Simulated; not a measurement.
Cell and atoms:

```
Ti Au
1.0
     3.26542    0.00000    0.00000
     0.00000    3.26542    0.00000
     0.00000    0.00000    3.26542
Ti Au
1 1
Direct
  0.50000 0.50000 0.50000
  0.00000 0.00000 0.00000
```

Q: Describe what this structure looks like.

A: Chemical formula TiAu. The atoms follow space group Pm-3m (No. 221); the Bravais lattice is primitive cubic. Among the common structure types it is caesium chloride (CsCl, B2) type. Cell content: 1 Ti, 1 Au, that is 1 formula unit. The Ti atoms are each bonded to eight Au in a cubic arrangement at 2.83 Å. The coordination shell of Au holds eight Ti in a cubic arrangement at 2.83 Å. Not all metal-metal contacts are counted. The bonds build a three-dimensional framework.

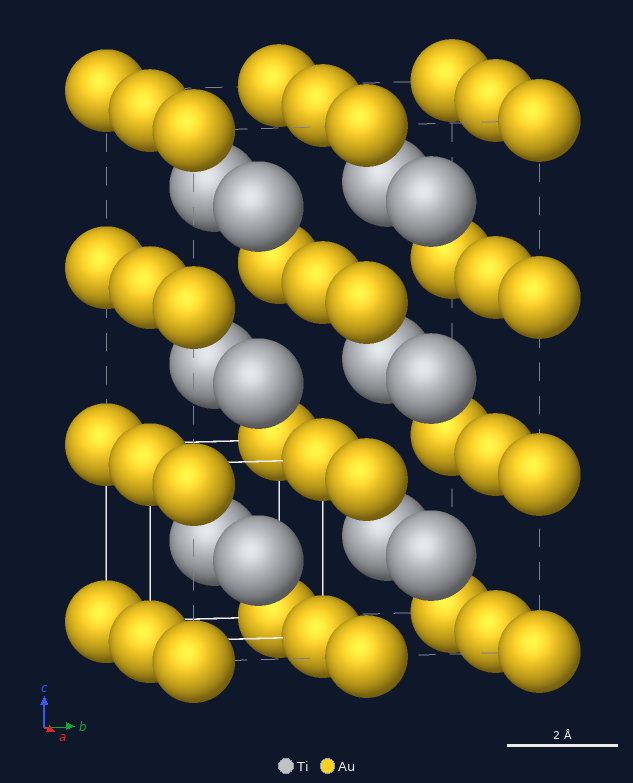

View slightly off an axis, drawn as a spheres-only model. Solid lines give the conventional unit cell, repeated here 2×2×3 times.

Provenance: a structure as deposited in the Crystallography Open Database. The cell was then strained or its atoms displaced on purpose. It went into a calculation with the program.

The PBE single point behind this (2 atoms in its input) took 4.3 s on one thread (processor not recorded). The program was a development build.
